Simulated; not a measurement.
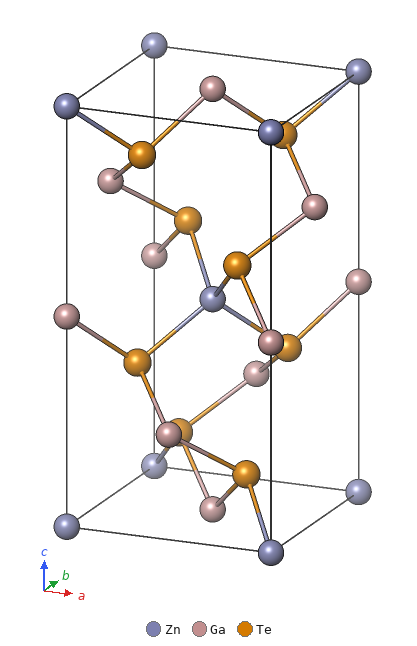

The crystal in a ball-and-stick representation, seen from a general direction. The frame is the conventional unit cell; atoms at its boundary are shown with their periodic copies.

The lattice constants are a = 5.966 Å, b = 5.966 Å, c = 11.824 Å, α = 90.00°, β = 90.00°, γ = 90.00°.

### Which compound is drawn?

ZnGa₂Te₄. The cell holds 2 Zn, 4 Ga, 8 Te, counting shared atoms by their share.

### Identify the space group.

I-4 (No. 82), with Zn on 2a, Ga on 2b, Ga on 2d and Te on 8g.

### Is the bonded network molecular, chain-like, layered or three-dimensional?

The bonds build a three-dimensional framework.

The model was built from a structure listed in the Materials Project. This is the structure after a relaxation with DFT, r2SCAN+rVV10, plane waves, PAW.

A run of the r2SCAN+rVV10 relaxation behind this (7 atoms in its input) needed 3.2 min of wall time on 2 threads of AMD EPYC 7R13 (Zen 3), with a peak memory of 1.8 GiB. The host was shared, and the program was a development build.
